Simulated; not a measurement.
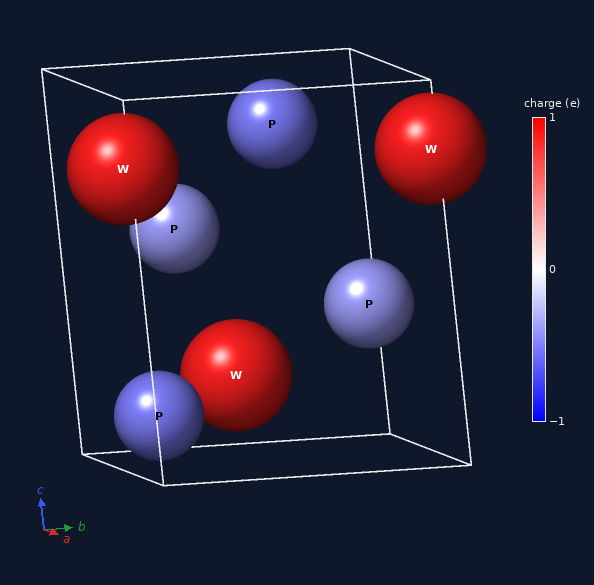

We look at a spheres-only model of the crystal slightly off an axis. The cell (the run's own, in a reduced setting) is drawn as a box. The atoms of this P2W cell are coloured by their Bader charge.

Computational set-up: DFT PBEsol, scalar-relativistic, plane waves, PAW, plane-wave cutoff 420 eV, k-points about 0.17 Å⁻¹ apart, Gaussian smearing of 0.1 eV, no spin polarisation.

Q: What charges do the elements carry?

A: Most positive: W; most negative: P. Charges: about P -0.5 to -0.4 e; W +0.9 e.

Starting structure: a structure as deposited in the Crystallography Open Database. Earlier steps of the study, as a rule a relaxation of our own, may have changed the cell and positions, so they can lie some per cent off the listed ones. A calculation with the program used it as input.

Timing: a run of the PBEsol single point behind this (6 atoms in its input) took 2.7 min of wall time on 2 threads of Intel Xeon Platinum 8488C (Sapphire Rapids), with a peak memory of 1.4 GiB. The host was shared, and the program was a development build.
